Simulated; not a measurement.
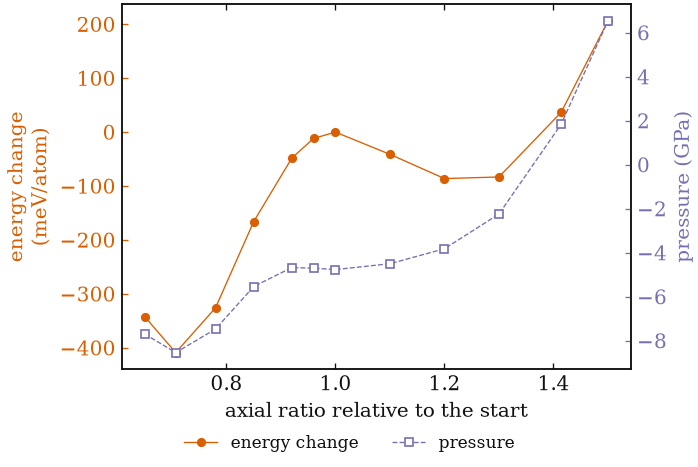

Method: deformation of a crystal at fixed volume, lengths along the axis scaled against those across it, fractional coordinates fixed, by plane-wave density functional theory with PAW datasets, free energies less that of the undisturbed cell, pressure positive in compression; scalar-relativistic. Level: PBE, no spin polarisation.

```tsv
setting	value
wave cutoff	420 eV
k mesh	22×22×22
occupations	Gaussian
smearing width	0.15 eV
k shift	(0, 0, 0) (mesh steps)
start	as given
path	tetragonal
axis direction	(0, 0, 1) (Cartesian unit vector)
```

Structure:
```
CELL_PARAMETERS angstrom
0.00000 2.01500 2.01500
2.01500 0.00000 2.01500
2.01500 2.01500 0.00000
ATOMIC_POSITIONS crystal
Mo 0.00000 0.00000 0.00000
```

Energy change and pressure against relative axial ratio for Mo, space group Fm-3m (No. 225).

The energy change is −342 meV/atom at relative axial ratio 0.650 and 206 meV/atom at 1.500; the lowest computed point is at relative axial ratio 0.707 (−409 meV/atom); there is a further local minimum at 1.200 (−86 meV/atom); the curve passes over a maximum at 1.000 (0 meV/atom). The pressure goes from −7.7 GPa at relative axial ratio 0.650 to 6.5 GPa at 1.500, not monotonically, with a low of −8.5 GPa at 0.707, and changes sign near 1.36.

Limits of the calculation: reference crystal is not relaxed.

Run times: 12 of the runs behind this (PBE single point) took 1.3 to 4.8 s of wall time each (median 3.4 s), on one thread (processor not recorded). Launch command: `dft run input.yaml --threads 1 --pin off --max-ram 1228MiB --backend cpu --events-out ev --progress --plain --runs-dir out`. The program was a development build.
